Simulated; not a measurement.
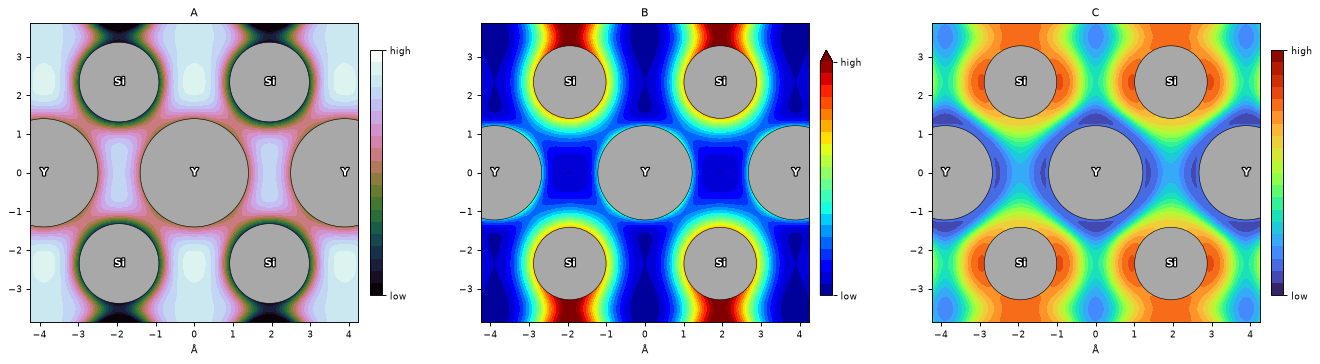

YSi$_{2}$: 3 fields on the (110) plane of the conventional cell, with unlabelled colour scales. Grey discs cover the atomic cores.

Space group P6/mmm; computed without spin polarisation.

All numbers below come from an electronic-structure code, DFT PBEsol, scalar-relativistic, plane waves, PAW.

Match the panels to the quantities (electron localisation function, electrostatic potential energy of an electron and valence pseudo-density).

Panel A: electrostatic potential energy of an electron (low next to the atoms, rising into the space between them). Panel B: valence pseudo-density. Panel C: electron localisation function. From the grid: Y–Si (3.05 Å): ρ is about 0.18 e/Å³ halfway; the ELF peaks at about 0.70 in the valence shell of Si, 1.0 Å from its nucleus, and drops to about 0.10 between the two atoms.

The PBEsol cell relaxation behind this (3 atoms in its input) needed 11 s of wall time on 4 threads of Intel Xeon Platinum 8175M (Skylake/Cascade Lake), with a peak memory of 0.5 GiB. The host was shared with other jobs. The program was a development build.
